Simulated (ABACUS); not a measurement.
Geometry relaxation of PbS (part 3 of 3)

Continued. System: PbS (4 atoms in the cell). Method: Kohn-Sham DFT of a periodic cell, r2SCAN, SG15 ONCV 1.2 PBE, no spin polarisation (ABACUS 3.10.1); cutoff 993.22 eV, 4×4×4 k-mesh, fermi-dirac of 0.05 eV. The structure derives from a Materials Project entry.

Geometry of the input (Å; fractional positions):
```
2.0800  -5.9913  0.0000
2.0800  5.9913  0.0000
0.0000  0.0000  4.2793
Pb 0.1306  0.8694  0.2500
Pb 0.8694  0.1306  0.7500
S  0.3548  0.6452  0.2500
S  0.6452  0.3548  0.7500
```

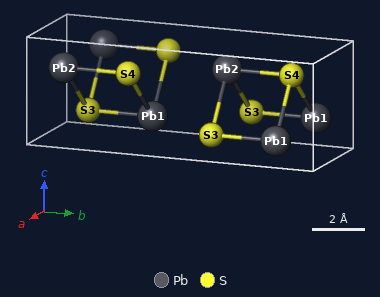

The input geometry (ball-and-stick view of the cell 2 times as large as that of the calculation, set on its symmetry axes, seen slightly off an axis; atoms are numbered from 1 in the order of the input).

File STRU:
```
ATOMIC_SPECIES
Pb 207.2000 Pb_ONCV_PBE-1.2.upf
S 32.0600 S_ONCV_PBE-1.2.upf

LATTICE_CONSTANT
1.8897261246

LATTICE_VECTORS
2.0799526950 -5.9912968650 0.0000000000
2.0799526950 5.9912968650 0.0000000000
0.0000000000 0.0000000000 4.2793209400

ATOMIC_POSITIONS
Direct

Pb
0.0
2
0.1305633500 0.8694366500 0.2500000000 1 1 1
0.8694366500 0.1305633500 0.7500000000 1 1 1

S
0.0
2
0.3547970900 0.6452029100 0.2500000000 1 1 1
0.6452029100 0.3547970900 0.7500000000 1 1 1
```

File KPT:
```
K_POINTS
0
Gamma
4 4 4 0 0 0
```

Command:
```bash
OMP_NUM_THREADS=1 mpirun -np 4 abacus > log
```

Key numbers:

```json
{"quantity": "outcome", "value": "converged"}
{"quantity": "space group (tolerance 0.01 Å)", "value": "Cmcm (63)"}
{"quantity": "electrons treated", "value": "40"}
{"quantity": "free energy", "value": "−3613.7016 eV"}
{"quantity": "Fermi energy", "value": "8.780 eV"}
{"quantity": "gap on the k-point mesh", "value": "1.52 eV"}
{"quantity": "pressure", "value": "−0.01 GPa"}
{"quantity": "final volume", "value": "105.05 Å³"}
{"quantity": "largest force (length of the vector) at the end", "value": "0.015 eV/Å"}
{"quantity": "final cell", "value": "a = 6.307 Å, b = 6.307 Å, c = 4.258 Å, α = 90.00°, β = 90.00°, γ = 141.68°"}
{"quantity": "hardware", "value": "4 threads of AMD EPYC (Zen 3), 16 GiB of memory available, shared host"}
```

Remarks:

Spin–orbit coupling is left out, which matters for Pb.
